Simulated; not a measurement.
AlNi3

Input

```
crystal:
  lattice:
    - [0.0, 2.7984078661, 2.7984078661]
    - [2.7984078661, 0.0, 2.7984078661]
    - [2.7984078661, 2.7984078661, 0.0]
  atoms:
    - { symbol: Al, position: [0.5, 0.5, 0.5] }
    - { symbol: Ni, position: [0.25, 0.25, 0.25] }
    - { symbol: Ni, position: [0.0, 0.0, 0.0] }
    - { symbol: Ni, position: [0.75, 0.75, 0.75] }
basis:
  ecutwfc: 420
kpoints:
  mp_grid: { grid: [14, 14, 14] }
  band_path:
    path:
      - [[0.0, 0.0, 0.0], [0.5, 0.0, 0.5], [0.625, 0.25, 0.625]]
      - [[0.375, 0.375, 0.75], [0.0, 0.0, 0.0], [0.5, 0.5, 0.5], [0.5, 0.25, 0.75], [0.5, 0.0, 0.5]]
    npoints: 14
hamiltonian:
  xc: pbesol
scf:
  occupations: { method: gaussian, width: 0.1 }
  n_extra_bands: 10
output:
  forces: true
  stress: true
  eigenvalues: true
  populations: true
  dos: { projected: true, de: 0.02, nscf_kmesh: { grid: [21, 21, 21] } }
  bader: true
  write_density: true
  write_potential: true
  elf: true
  volumetric_format: npy
```

Command:

```sh
dft run input.yaml --threads 1 --pin off --max-ram 2560MiB --backend cpu --events-out ev --progress --plain --runs-dir out
```

Below, planes, directions and counts refer to the conventional cell (a = 5.60 Å, b = 5.60 Å, c = 5.60 Å, α = 90.00°, β = 90.00°, γ = 90.00°).

Space group Fm-3m; a cell that goes back to a database of computed crystals (as listed there, or changed since), not necessarily the ambient phase; computed without spin polarisation.

Level of theory: DFT PBEsol, scalar-relativistic, plane waves, PAW.

Q: What will maps of the valence pseudo-density and electron localisation function show?

A: Ni–Ni (2.42 Å): ρ at the midpoint is about 0.36 e/Å³; the ELF is about 0.25 at the midpoint (no localised pair shows between them).
Al–Ni (2.42 Å): ρ at the midpoint is about 0.32 e/Å³; the ELF is about 0.40 at the midpoint.
Bader's partition of the density gives Al +1.85 and Ni −0.81 to −0.22 e.

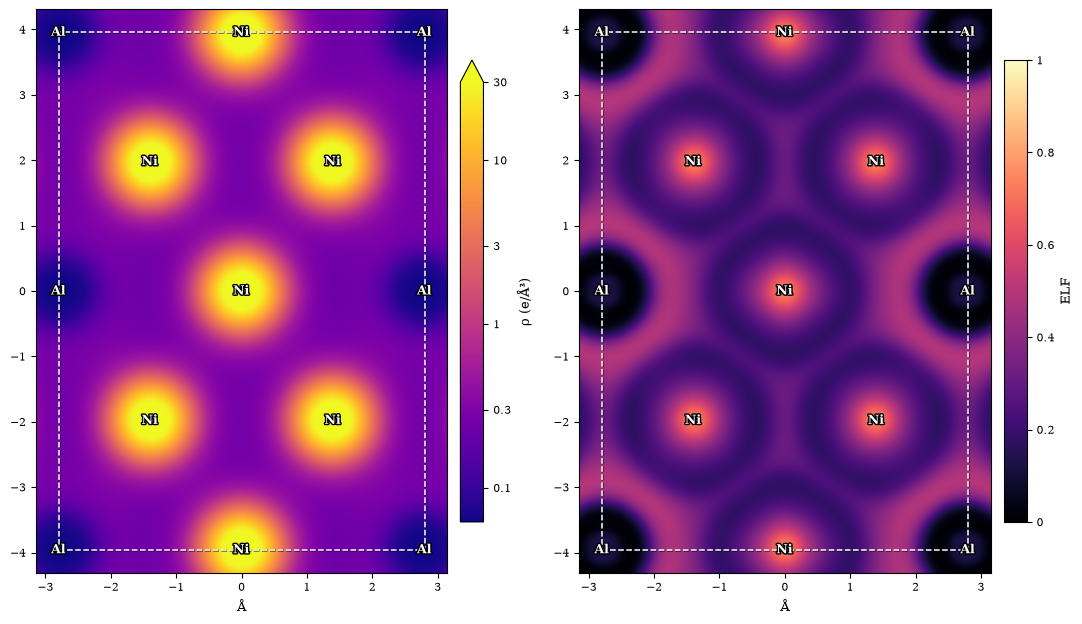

Computed valence pseudo-density and electron localisation function on the (101) plane of the conventional cell, in this order. 

In a PAW calculation such maps are meaningful between the atoms, not at the nuclei.

A run of the PBEsol single point behind this (4 atoms in its input) took 31 s on one thread of AMD EPYC 9R45 (Zen 5), with a peak memory of 0.57 GiB. The host was shared, and the program was a development build.
